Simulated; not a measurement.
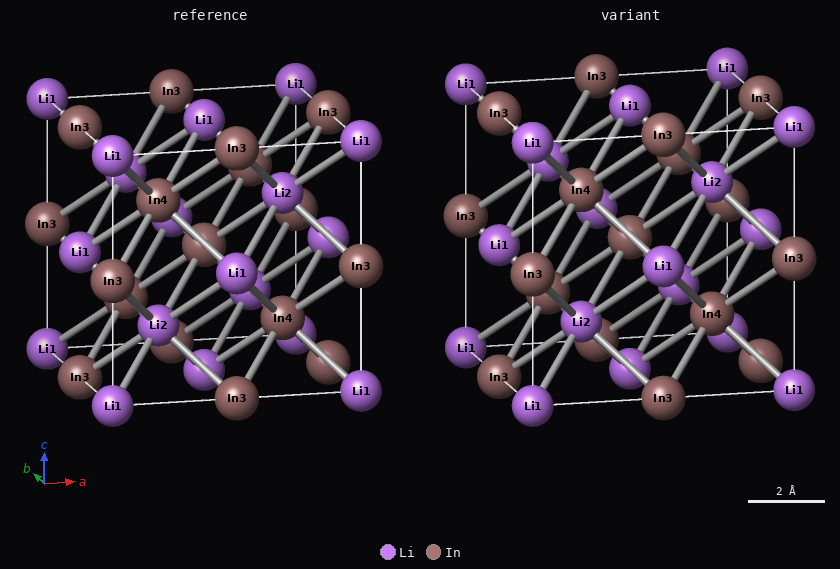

Left: a symmetric starting cell of LiIn. Right: the same structure after one change, at the same scale. A ball-and-stick model of the conventional cell (4 times the calculation's cell), seen slightly off an axis. Lengths and directions refer to the drawn axes.

All numbers below come from DFT PBE, scalar-relativistic, plane waves, PAW. (plane-wave cutoff 420 eV; k-point mesh 10 × 10 × 10; occupations gaussian; smearing width 0.1 eV; no spin polarisation)

What distinguishes the right structure from the left one?

Answer. The cell is strained by +2.3 % along b and +5.3 % across it (volume +13.4 %), the atoms keeping their fractional coordinates. No relaxation follows. The starting cell wasn't computed here and needn't be at equilibrium, so the pressure needn't be due to the change alone.

What does the change do?

Answer. Some distances before and after: In–Li 2.938 → 3.065 Å, In–In 2.938 → 3.065 Å, Li–Li 2.938 → 3.065 Å. The space group (tolerance 0.01 Å) goes from Fd-3m (No. 227) to I4_1/amd (No. 141). The pressure is −2.1 GPa (not all of it need come from the change, since the unchanged cell can be under pressure at this level too). All forces vanish by symmetry.

The PBE single point behind this (4 atoms in its input) needed 8.5 s (wall time) on one thread (processor not recorded). The program was a development build.
